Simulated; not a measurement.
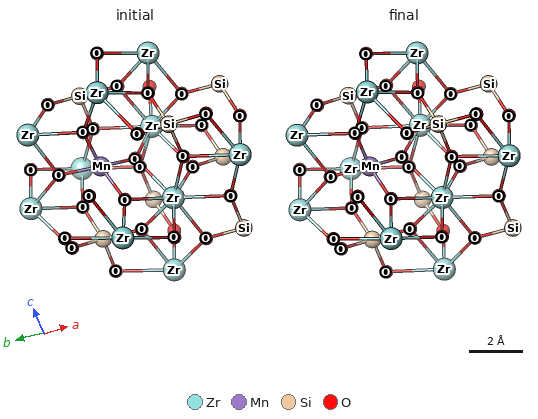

The structure of a defect cell of composition Zr8MnSi7O32 (cell charge +1) before (left) and after (right) a relaxation, at one scale.

Style: ball-and-stick. Shown: the atoms within 5.0 Å of the atom that moves most (axes of the cell of the calculation), from a free direction.

Case: Mn on a Si site (b), charge +1, atoms relaxed at the host's cell.

These are results of DFT PBE, scalar-relativistic, plane waves, PAW, not measurements. Settings: plane-wave cutoff 420 eV; k-point mesh 2 × 2 × 2; occupations gaussian; smearing width 0.01 eV; mesh shifted by (0.5, 0.5, 0.5); collinear spin; atoms relaxed in a fixed cell; force threshold 0.025 eV/Å; at most 45 steps.

Describe what moved and what it gained.

Answer. The largest moves, 0.12 Å, are those of O atoms. Largest moves by element: O 0.12 Å, Zr 0.06 Å, Si 0.03 Å. Mn stays in place. The lattice vectors keep their values. Near-neighbour distances that change, for instance: O–Zr 2.199 → 2.301 Å, Mn–O 1.751 → 1.684 Å, O–Zr 2.136 → 2.183 Å, O–Zr 2.147 → 2.106 Å. Among the angles between lasting bonds that change: O–Mn–O 89.6° → 96.3°, Zr–O–Mn 142.8° → 148.5°, O–Mn–O 120.2° → 116.5°. The energy falls by 0.616 eV per cell of the calculation in 5 geometry steps. Largest force component: 2 eV/Å at the start, 0.0074 eV/Å at the end. The run took 3.3 min on 4 threads of Intel(R) Xeon(R) Platinum 8488C (Sapphire Rapids), on a shared host, peak memory 2.7 GiB.

Limits of the set-up: the cell is charged, on a uniform background, and energies carry no finite-size correction.
